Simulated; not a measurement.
## Ta: one change and its effect

System: Ta (P1, 8 atoms in the cell).
Method of run 1: DFT PBEsol, scalar-relativistic, plane waves, PAW, no spin polarisation.

The structure derives from a Materials Project entry. Text and figures count atoms from 1; the logs count them from 0 in places.

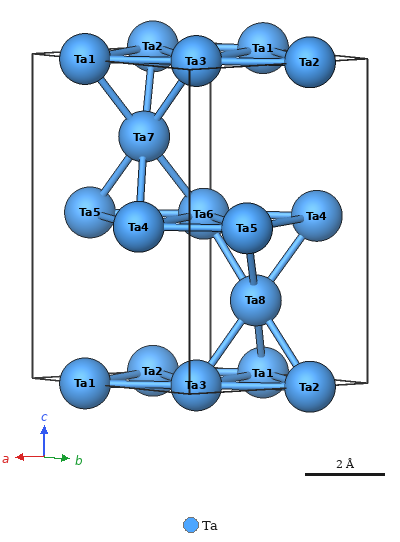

The structure (ball-and-stick view of the cell of the calculation, seen at an oblique angle; atoms are numbered from 1 in the order of the input). An atom can appear more than once, as a periodic image.

Input, run 1:
```yaml
crystal:
  lattice:
    - [4.9704540615, 0.0, 0.0]
    - [-2.4852270308, 4.3045394856, 0.0]
    - [0.0, 0.0, 8.3683696052]
  atoms:
    - { symbol: Ta, position: [-0.00300635, 0.3313846708, 0.0] }
    - { symbol: Ta, position: [0.3231711699, 0.0, 0.0] }
    - { symbol: Ta, position: [0.6768288301, 0.6768288301, 0.0] }
    - { symbol: Ta, position: [0.0, 0.6768288301, 0.5] }
    - { symbol: Ta, position: [0.6768288301, 0.0, 0.5] }
    - { symbol: Ta, position: [0.3231711699, 0.3231711699, 0.5] }
    - { symbol: Ta, position: [0.6666666667, 0.3333333333, 0.75] }
    - { symbol: Ta, position: [0.3333333333, 0.6666666667, 0.25] }
basis:
  ecutwfc: 420
kpoints:
  mp_grid: { grid: [12, 12, 6] }
hamiltonian:
  xc: pbesol
scf:
  occupations: { method: gaussian, width: 0.15 }
output:
  forces: true
  stress: true
  eigenvalues: true
```

Launched with:
```bash
dft run input.yaml --threads 2 --pin off --max-ram 5120MiB --backend cpu --events-out ev --progress --plain --runs-dir out
```

Hardware: 2 threads of AMD EPYC (Zen 5), 32 GiB of memory available, shared host.

Output, shortened to warnings, some set-up lines, iterations and results (run 1):
```
Basis set: ecut = 420 eV, 3501 PW (Γ), exchange–correlation on 72×72×120 points (8 copies of the dense FFT grid, shifted against one another)
Symmetry: 1 space group operations
k-points: 436 of 864 (time reversal used)
Initial density: superposition of atomic densities (neutral atoms: chi_scale 0, normalization atom), corrected by the library's trained network
[...]
SCF iter   1: F=—  HF=-78440.820651 eV  |F-HF|=—  |Δ(HF+E_count)|=         —  Δρ=6.34e-3  dr2=1.14e-1  ethr=1.77e-3  ⟨swp⟩=6.5  Hψ=111398  notcnv=0
SCF iter   2: F=—  HF=-78440.804149 eV  |F-HF|=—  |Δ(HF+E_count)|=   1.65e-2  Δρ=3.59e-3  dr2=3.69e-2  ethr=1.10e-4  ⟨swp⟩=1.3  Hψ=32040  notcnv=0  defer=2
SCF iter   3: F=—  HF=-78440.795003 eV  |F-HF|=—  |Δ(HF+E_count)|=   9.15e-3  Δρ=6.29e-4  dr2=1.32e-3  ethr=3.55e-5  ⟨swp⟩=2.0  Hψ=34905  notcnv=0  defer=2
SCF iter   4: F=—  HF=-78440.794730 eV  |F-HF|=—  |Δ(HF+E_count)|=   2.73e-4  Δρ=2.64e-4  dr2=2.69e-4  ethr=1.27e-6  ⟨swp⟩=2.0  Hψ=33596  notcnv=0  defer=2
SCF iter   5: F=—  HF=-78440.794663 eV  |F-HF|=—  |Δ(HF+E_count)|=   6.75e-5  Δρ=6.63e-5  dr2=1.04e-5  ethr=2.59e-7  ⟨swp⟩=2.0  Hψ=33850  notcnv=0  defer=2
SCF iter   6: F=—  HF=-78440.794518 eV  |F-HF|=—  |Δ(HF+E_count)|=   1.45e-4  Δρ=1.28e-5  dr2=2.70e-7  ethr=1.00e-8  ⟨swp⟩=2.0  Hψ=34829  notcnv=0  defer=3
SCF iter   7: F=-78440.794518 eV  HF=-78440.794518 eV  |F-HF|=5.24e-10  |Δ(HF+E_count)|=   1.08e-7  Δρ=2.59e-6  dr2=1.54e-8  ethr=9.62e-11  ⟨swp⟩=11.7  Hψ=109695  notcnv=0
SCF 1 converged in 7 iterations: F = -78440.794518 eV  dr2 = 1.54e-8
SCF converged after 7 iterations
Free energy (F): -78440.794518 eV
Harris-Foulkes:  -78440.794518 eV  (|F-HF|=5.24e-10)
Internal energy: -78440.685747 eV  (E = F + TS)
E sigma→0 (E₀):  -78440.740132 eV
Entropy (-TS):   -0.108771 eV (-13.596 meV/atom)
Fermi energy:    14.381114 eV
--- Per-component energies (eV) ---
  E_band       = -1300.310663
  E_kinetic    = 2923.385906
  E_local      = -6639.031707  (includes V_loc(G=0)·N_el)
  E_nonlocal   = 149.210850
  E_hartree    = 2402.976216
  E_xc         = -1726.957151
  E_vxc        = -1618.987836  (∫ρ·V_xc dr)
  E_paw        = -66181.088838  (= ΣΔE_a)
  E_vpaw       = -920.841712  (= ΣTr[D̂ρ^β])
  E_aug_tail   = 0.001160  (compensation charges beyond the density's cutoff)
  E_ewald      = -9370.891355
  E_core_change = 1.709172  (= ΣΔE_core)
  E_smearing   = -0.108771  (= −TS)
  E_closure    = 0.000000  (closes the sum)
  Σ components = -78440.794518   (vs F -78440.794518, Δ=0.00e0)
--- Forces (eV/Å), atoms counted from 1 ---
  atom   1  Ta     0.36345628    -0.37262266     0.07895574
  atom   2  Ta    -0.17454860     0.18571703     0.01410172
  atom   3  Ta    -0.14388348     0.17059995    -0.00796237
  atom   4  Ta     0.01190020    -0.00037075    -0.00523159
  atom   5  Ta     0.00341901     0.00262516    -0.00275639
  atom   6  Ta    -0.00985397    -0.00218555     0.00544723
  atom   7  Ta    -0.07346526    -0.00504913    -0.10637496
  atom   8  Ta     0.02297536     0.02128781     0.02381980
  max |Σ_I F_I| component: 1.84e-6 eV/Å
--- Stress (GPa, compression-positive) ---
        0.114861       0.058471       0.159833
        0.058471      -0.016050       0.047925
        0.159833       0.047925       0.424577
  P = ⅓ Tr σ = 0.1745 GPa (1.745 kbar)
```

Run 2 used a changed input.

The two runs side by side:

| quantity | run 1 | run 2 |
| --- | --- | --- |
| outcome | converged | converged |
| free energy per atom (eV) | −9805.0993 | −9805.0944 |
| energy per atom, smearing taken to zero (eV) | −9805.0925 | −9805.0876 |
| gap on the mesh (eV) | 0.00 | 0.00 |
| pressure (GPa) | 0.17 | 0.38 |
| largest force (eV/Å) | 0.526 | 1.063 |
| SCF iterations | 7 | 7 |
| irreducible k-points | 436 | 436 |
| plane waves at Γ | 3501 | 3501 |
| wall time (shared host) | 60 s | 60 s |

Which change of the input explains these differences?

The change (lines with − go, lines with + come):
```diff
-    - { symbol: Ta, position: [-0.00300635, 0.3313846708, 0.0] }
+    - { symbol: Ta, position: [-0.0060127, 0.3395981718, 0.0] }
```

With the same functional and potentials, run 2 lies 4.9 meV per atom higher. The pressure goes from 0.17 to 0.38 GPa. The largest force goes from 0.526 to 1.063 eV/Å. The number of SCF iterations is the same.

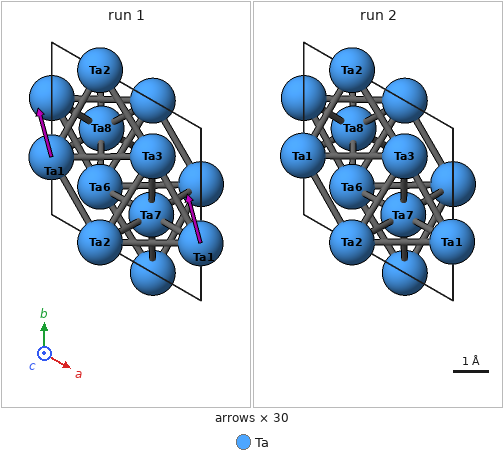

The two input geometries at one scale (ball-and-stick view of the cell of the calculation, along the c axis). The pink arrows on the first give the shifts of the atoms relative to the cell, magnified 30 times. A Ta atom moves most: 0.050 Å. The cell stays as it was. Among the contacts that change: Ta–Ta 2.866 → 2.817 Å, Ta–Ta 2.831 → 2.879 Å, Ta–Ta 2.818 → 2.854 Å, Ta–Ta 2.878 → 2.843 Å.

Output, shortened to warnings, some set-up lines, iterations and results (run 2):
```
Basis set: ecut = 420 eV, 3501 PW (Γ), exchange–correlation on 72×72×120 points (8 copies of the dense FFT grid, shifted against one another)
Symmetry: 1 space group operations
k-points: 436 of 864 (time reversal used)
Initial density: superposition of atomic densities (neutral atoms: chi_scale 0, normalization atom), corrected by the library's trained network
[...]
SCF iter   1: F=—  HF=-78440.781675 eV  |F-HF|=—  |Δ(HF+E_count)|=         —  Δρ=6.37e-3  dr2=1.17e-1  ethr=1.77e-3  ⟨swp⟩=6.5  Hψ=111489  notcnv=0
SCF iter   2: F=—  HF=-78440.765006 eV  |F-HF|=—  |Δ(HF+E_count)|=   1.67e-2  Δρ=3.61e-3  dr2=3.76e-2  ethr=1.12e-4  ⟨swp⟩=1.2  Hψ=32064  notcnv=0  defer=4
SCF iter   3: F=—  HF=-78440.755777 eV  |F-HF|=—  |Δ(HF+E_count)|=   9.23e-3  Δρ=6.33e-4  dr2=1.33e-3  ethr=3.62e-5  ⟨swp⟩=2.0  Hψ=34880  notcnv=0  defer=4
SCF iter   4: F=—  HF=-78440.755504 eV  |F-HF|=—  |Δ(HF+E_count)|=   2.73e-4  Δρ=2.66e-4  dr2=2.71e-4  ethr=1.28e-6  ⟨swp⟩=2.0  Hψ=33698  notcnv=0  defer=4
SCF iter   5: F=—  HF=-78440.755438 eV  |F-HF|=—  |Δ(HF+E_count)|=   6.64e-5  Δρ=6.65e-5  dr2=1.05e-5  ethr=2.61e-7  ⟨swp⟩=2.0  Hψ=33790  notcnv=0  defer=4
SCF iter   6: F=—  HF=-78440.755290 eV  |F-HF|=—  |Δ(HF+E_count)|=   1.48e-4  Δρ=1.30e-5  dr2=2.79e-7  ethr=1.01e-8  ⟨swp⟩=2.0  Hψ=34978  notcnv=0  defer=9
SCF iter   7: F=-78440.755290 eV  HF=-78440.755290 eV  |F-HF|=6.11e-10  |Δ(HF+E_count)|=   1.16e-7  Δρ=2.59e-6  dr2=1.48e-8  ethr=9.62e-11  ⟨swp⟩=11.7  Hψ=109405  notcnv=0
SCF 1 converged in 7 iterations: F = -78440.755290 eV  dr2 = 1.48e-8
SCF converged after 7 iterations
Free energy (F): -78440.755290 eV
Harris-Foulkes:  -78440.755290 eV  (|F-HF|=6.11e-10)
Internal energy: -78440.645748 eV  (E = F + TS)
E sigma→0 (E₀):  -78440.700519 eV
Entropy (-TS):   -0.109542 eV (-13.693 meV/atom)
Fermi energy:    14.379232 eV
--- Per-component energies (eV) ---
  E_band       = -1300.348547
  E_kinetic    = 2923.734449
  E_local      = -6648.471619  (includes V_loc(G=0)·N_el)
  E_nonlocal   = 149.345984
  E_hartree    = 2407.540238
  E_xc         = -1727.052404
  E_vxc        = -1619.110569  (∫ρ·V_xc dr)
  E_paw        = -66181.161879  (= ΣΔE_a)
  E_vpaw       = -920.928840  (= ΣTr[D̂ρ^β])
  E_aug_tail   = 0.001160  (compensation charges beyond the density's cutoff)
  E_ewald      = -9366.290848
  E_core_change = 1.709172  (= ΣΔE_core)
  E_smearing   = -0.109542  (= −TS)
  E_closure    = 0.000000  (closes the sum)
  Σ components = -78440.755290   (vs F -78440.755290, Δ=0.00e0)
--- Forces (eV/Å), atoms counted from 1 ---
  atom   1  Ta     0.73290851    -0.75129851     0.16793075
  atom   2  Ta    -0.33146500     0.38563408     0.03164217
  atom   3  Ta    -0.31112495     0.34107235    -0.02112619
  atom   4  Ta     0.02142686     0.00415925    -0.01093005
  atom   5  Ta     0.00687896     0.00427831    -0.00370469
  atom   6  Ta    -0.01963095    -0.00611162     0.00828749
  atom   7  Ta    -0.14650638    -0.01480800    -0.22523266
  atom   8  Ta     0.04751246     0.03707737     0.05313164
  max |Σ_I F_I| component: 3.22e-6 eV/Å
--- Stress (GPa, compression-positive) ---
        0.303264       0.113097       0.323216
        0.113097       0.033555       0.095336
        0.323216       0.095336       0.812349
  P = ⅓ Tr σ = 0.3831 GPa (3.831 kbar)
```

For both runs: Spin–orbit coupling is left out, which matters for Ta.
